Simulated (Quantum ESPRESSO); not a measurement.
## ZrO2: 7 runs along one coordinate

System: ZrO2 (Fm-3m, 3 atoms in the cell).
Method: Kohn-Sham DFT of a periodic cell, PBE, SSSP 1.3 efficiency PBE, no spin polarisation (Quantum ESPRESSO 7.5).

The 7 runs differ only in the geometry, by an even scaling of the cell at fixed fractional positions. The structure derives from a Materials Project entry.

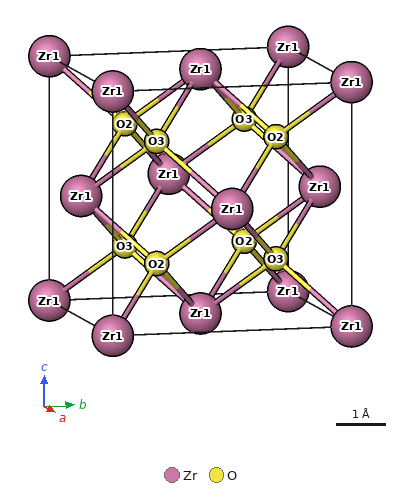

Figure 1. The structure of run 4 (ball-and-stick view of the cell 4 times as large as that of the calculation, set on its symmetry axes, seen slightly off an axis; atoms are numbered from 1 in the order of the input).

**Input of run 4**
```
&CONTROL
  calculation = 'scf'
  prefix = 'pwscf'
  outdir = './tmp'
  pseudo_dir = './pseudo'
  tprnfor = .true.
  tstress = .true.
  disk_io = 'low'
/
&SYSTEM
  ibrav = 0
  nat = 3
  ntyp = 2
  ecutwfc = 55
  ecutrho = 440
  nbnd = 19
  occupations = 'smearing'
  smearing = 'fd'
  degauss = 0.00367493
/
&ELECTRONS
  conv_thr = 6d-10
  electron_maxstep = 120
  mixing_beta = 0.5
/
ATOMIC_SPECIES
Zr    91.2240 Zr_pbe_v1.uspp.F.UPF
O     15.9990 O.pbe-n-kjpaw_psl.0.1.UPF
CELL_PARAMETERS angstrom
   0.0000000000    2.5450727058    2.5450727058
   2.5450727058    0.0000000000    2.5450727058
   2.5450727058    2.5450727058    0.0000000000
ATOMIC_POSITIONS crystal
Zr     0.0000000000    0.0000000000    0.0000000000
O      0.7500000000    0.7500000000    0.7500000000
O      0.2500000000    0.2500000000    0.2500000000
K_POINTS automatic
9 9 9 0 0 0
```

**File pp_density.in of run 4**
```
&INPUTPP
  prefix = 'pwscf'
  outdir = './tmp'
  filplot = 'density.dat'
  plot_num = 0
/
&PLOT
  nfile = 1
  filepp(1) = 'density.dat'
  iflag = 3
  output_format = 6
  fileout = 'density.cube'
/
```

**File pp_potential.in of run 4**
```
&INPUTPP
  prefix = 'pwscf'
  outdir = './tmp'
  filplot = 'potential.dat'
  plot_num = 11
/
&PLOT
  nfile = 1
  filepp(1) = 'potential.dat'
  iflag = 3
  output_format = 6
  fileout = 'potential.cube'
/
```

Command:
```bash
OMP_NUM_THREADS=1 pw.x -in pw.in > pw.out
OMP_NUM_THREADS=1 pp.x -in pp_density.in > pp_density.out
OMP_NUM_THREADS=1 pp.x -in pp_potential.in > pp_potential.out
```

Run 3 has the same physical settings and fractional positions; its lattice vectors (Å) are:
```
   0.000000    2.527991    2.527991
   2.527991    0.000000    2.527991
   2.527991    2.527991    0.000000
```

**Results, with one run withheld**

| run | volume per atom (Å³) | free energy per atom, from the lowest run given (meV) | pressure (GPa) | gap on the mesh (eV) |
| --- | --- | --- | --- | --- |
| 1 | 10.331 | 49.86 | 20.77 | 3.58 |
| 2 | 10.551 | 25.54 | 14.30 | 3.52 |
| 3 | 10.770 | ? | ? | ? |
| 4 | 10.990 | 1.39 | 3.20 | 3.41 |
| 5 | 11.210 | 0.00 | −1.54 | 3.35 |
| 6 | 11.430 | 4.80 | −5.83 | 3.30 |
| 7 | 11.650 | 15.21 | −9.69 | 3.24 |

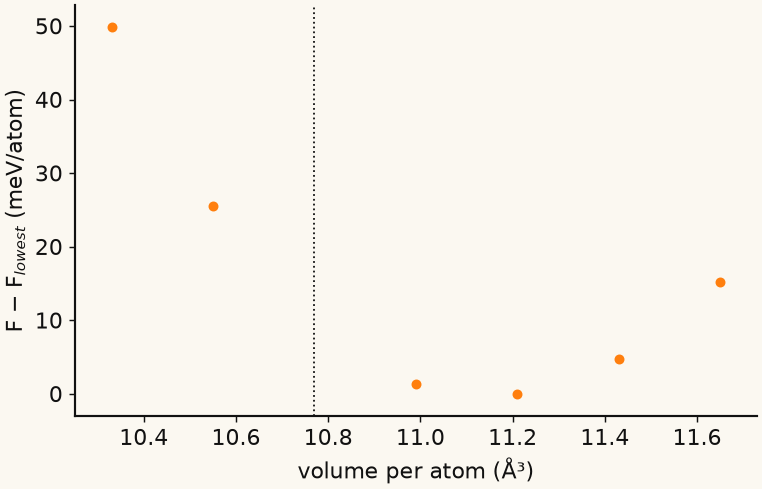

Figure 2. Free energy per atom of the runs given; the dotted line marks run 3.

What should run 3 give?

A cubic polynomial in V^(−2/3) (the Birch–Murnaghan form), fitted to the 6 runs given, misses them by at most 0.01 meV per atom. With x = V^(−2/3) − 0.20205 Å⁻², it reads F = 0.99113 + 1521.8 x + 4.6072e+05 x² + 1.8247e+05 x³ (meV per atom). At run 3 it gives 9.70 meV per atom, and the run itself gives 9.65. The slope of the fit gives a pressure −dF/dV of 8.72 GPa there, and the run prints 8.47 GPa. The two needn't agree exactly: the fit is approximate, and the printed stress carries an error of its own. The fit has its minimum at 11.147 Å³ per atom, where V d²F/dV² gives 236 GPa: the bulk modulus at this level, since symmetry fixes the shape and the positions. The gap on the mesh goes, without turning, from 3.58 eV in run 1 to 3.24 eV in run 7; run 3 has 3.46 eV. These are gaps of this functional on this mesh, which can miss the band edges; they aren't the measured gap.

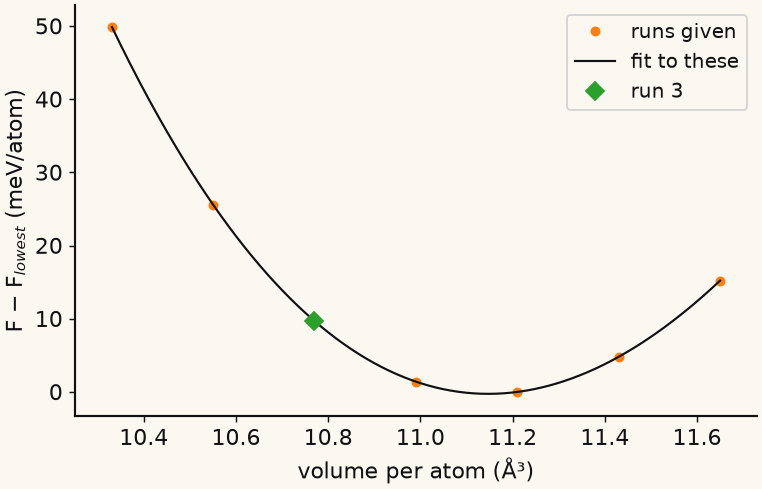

Figure 3. The fit and the withheld run.

**Some lines of the output (run 3)**
```
[...]
     number of k points=    35  Fermi-Dirac smearing, width (Ry)=  0.0037
     total energy              =    -182.52902006 Ry
     total energy              =    -182.83345998 Ry
     total energy              =    -182.93542342 Ry
     total energy              =    -182.93800204 Ry
     total energy              =    -182.93794486 Ry
     total energy              =    -182.93799130 Ry
     total energy              =    -182.93799098 Ry
     total energy              =    -182.93799147 Ry
     the Fermi energy is    14.6918 ev
!    total energy              =    -182.93799147 Ry
     The total energy is F=E-TS. E is the sum of the following terms:
     Computing stress (Cartesian axis) and pressure
          total   stress  (Ry/bohr**3)                   (kbar)     P=       84.68
```

Notes on the run: negative rho.

Timing: 7 timed runs behind this (PBE single point; inputs of 3 atoms) took 15 to 24 s of wall time each (median 23 s), on one thread of Arm Neoverse V2. The hosts were shared, so the times are rough.
